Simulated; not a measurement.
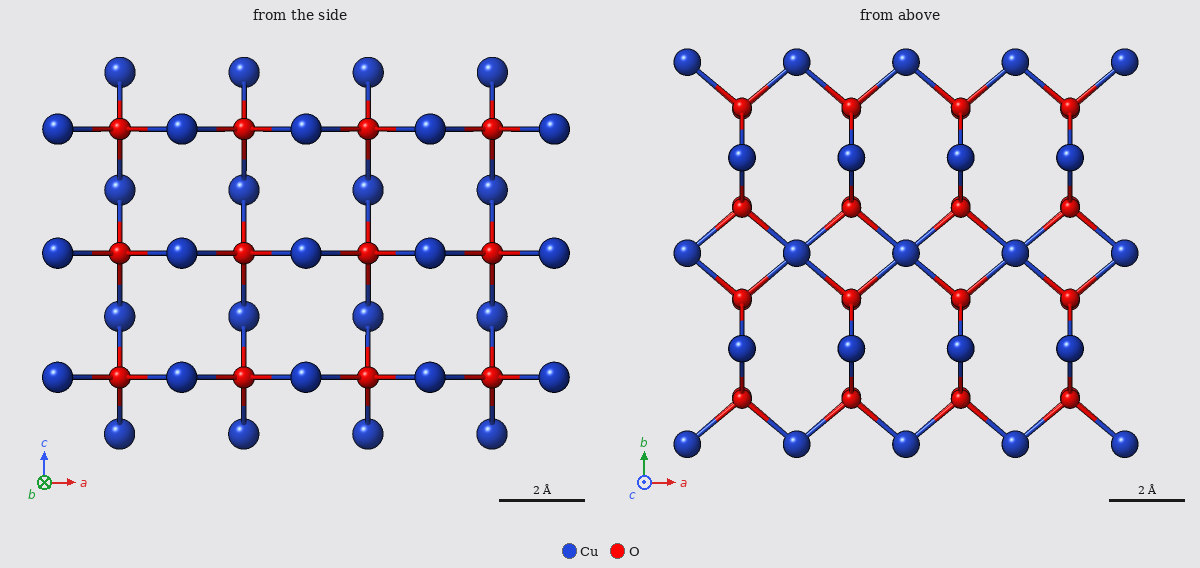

A ball-and-stick picture of a periodic slab, seen from the side and from above. The surface normal points up in side views; the vacuum is left out. 4×2 cells are drawn in the plane, with atoms at the edges repeated.

The cell holds 7 Cu, 6 O. The slab was cut from bulk CuO (Cccm).

### What is exposed at the top and at the bottom?

The top face ends in Cu, the bottom face in Cu. The two faces are alike.

### How thick is it?

About 9 Å from the lowest to the highest atom.

### Go down through the slab and list the planes.

Seven planes: Cu / CuO2 / Cu / CuO2 / Cu / CuO2 / Cu.

### Name the surface by its Miller indices.

(1 1 0).

The cell started as a structure based on an entry of the Materials Project, from which, or from its relaxed cell, a slab was cut. The atoms were relaxed in a fixed cell with DFT PBE, scalar-relativistic, plane waves, PAW.

Cost: the PBE relaxation behind this (13 atoms in its input) took 8 min of wall time on 2 threads of Arm Neoverse V2, with a peak memory of 1.1 GiB. The host was shared, and the program was a development build.
